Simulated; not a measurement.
ZnGeP2

Input file:

```
crystal:
  lattice:
    - [-2.696107179, 2.696107179, 5.3119299855]
    - [2.696107179, -2.696107179, 5.3119299855]
    - [2.696107179, 2.696107179, -5.3119299855]
  atoms:
    - { symbol: Zn, position: [0.75, 0.25, 0.5] }
    - { symbol: Zn, position: [0.0, 0.0, 0.0] }
    - { symbol: Ge, position: [0.25, 0.75, 0.5] }
    - { symbol: Ge, position: [0.5, 0.5, 0.0] }
    - { symbol: P, position: [0.128370904, 0.625, 0.003370904] }
    - { symbol: P, position: [0.875, 0.871629096, 0.496629096] }
    - { symbol: P, position: [0.375, 0.378370904, 0.503370904] }
    - { symbol: P, position: [0.621629096, 0.125, 0.996629096] }
kpoints:
  mp_grid: { grid: [4, 4, 4] }
  band_path:
    path:
      - [0.0, 0.0, 0.0]
      - [0.0, 0.0, 0.5]
      - [0.25, 0.25, 0.25]
      - [0.0, 0.5, 0.0]
      - [0.5, 0.5, -0.5]
      - [0.3144035238, 0.6855964762, -0.3144035238]
      - [-0.3144035238, 0.3144035238, 0.3144035238]
      - [-0.1288070476, 0.1288070476, 0.5]
      - [0.5, 0.5, -0.1288070476]
      - [0.432292, -0.432292, 0.432292]
    npoints: 1
hamiltonian:
  xc: hse06
scf:
  occupations: { method: fixed }
  n_extra_bands: 6
output:
  forces: true
  stress: true
  eigenvalues: true
  write_density: true
  write_potential: true
  elf: true
  volumetric_format: npy
```

Below, planes, directions and counts refer to the conventional cell (a = 5.39 Å, b = 5.39 Å, c = 10.62 Å, α = 90.00°, β = 90.00°, γ = 90.00°).

Space group I-42d; a cell that goes back to a database of computed crystals (as listed there, or changed since), not necessarily the ambient phase; started from the database structure prototype, which need not be the ambient phase; changed on purpose from its base cell (hydrostatic strain -1.0%); computed pressure about 4 GPa in this cell.

These are results of an electronic-structure code, DFT, HSE06, plane waves, PAW, not measurements.

In a PAW calculation such maps are meaningful between the atoms, not at the nuclei.

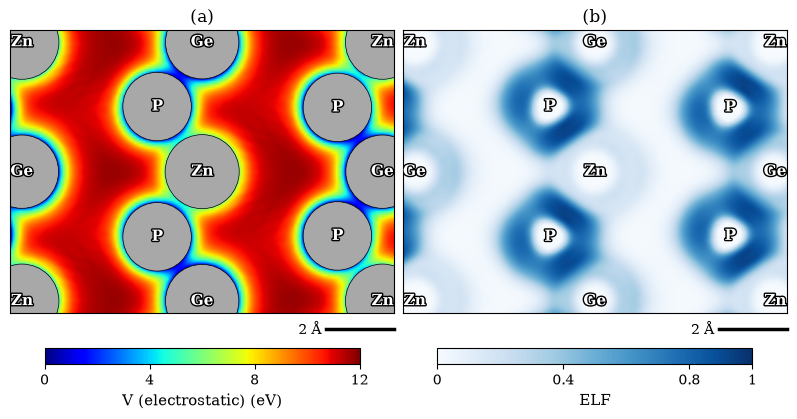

Figure 1. (a) electrostatic potential (local pseudopotential plus Hartree) felt by an electron; (b) ELF on the (110) plane of the conventional cell. Grey discs cover the atomic cores in the potential map.

Q: Read the bonding off the picture.

A: The plane passes through Zn, Ge and P nuclei. Ge–P (2.31 Å): the ELF peaks at about 0.90 between the atoms; a covalent bond. Zn–P (2.33 Å): the ELF peaks at about 0.95 in the valence shell of P, 0.7 Å from its nucleus, and is about 0.65 at the midpoint. Outside the cores the potential energy rises away from the atoms and is highest about 2.3 Å from the nearest atoms; its zero is arbitrary.

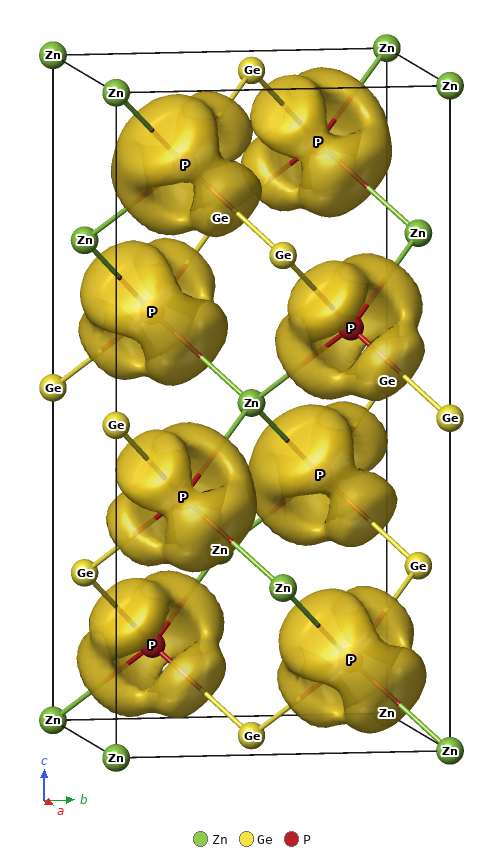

Figure 2. Isosurface of the electron localisation function at 0.75 (yellow), seen slightly off an axis. Only the valence region is drawn (cores and ρ < 0.01 e/Å³ removed). Sticks mark near contacts.

Q: What do the ELF domains correspond to?

A: The ELF exceeds this value in eight regions on P in which the atom's valence shell and bonds are merged, counted in one cell of 16 atoms. Regions shared between cells count once.

Q: Does the calculation give a band gap?

A: It is gapped, with a Kohn–Sham gap of 1.8 eV at the computed k-points (the band edges may lie off the mesh, which would make the gap smaller).

The HSE06 single point behind this (8 atoms in its input) took 63 s on one NVIDIA H100 GPU, with 2 threads of AMD EPYC 7R13 (Zen 3). The host was shared, so the time is rough. The program was a development build.
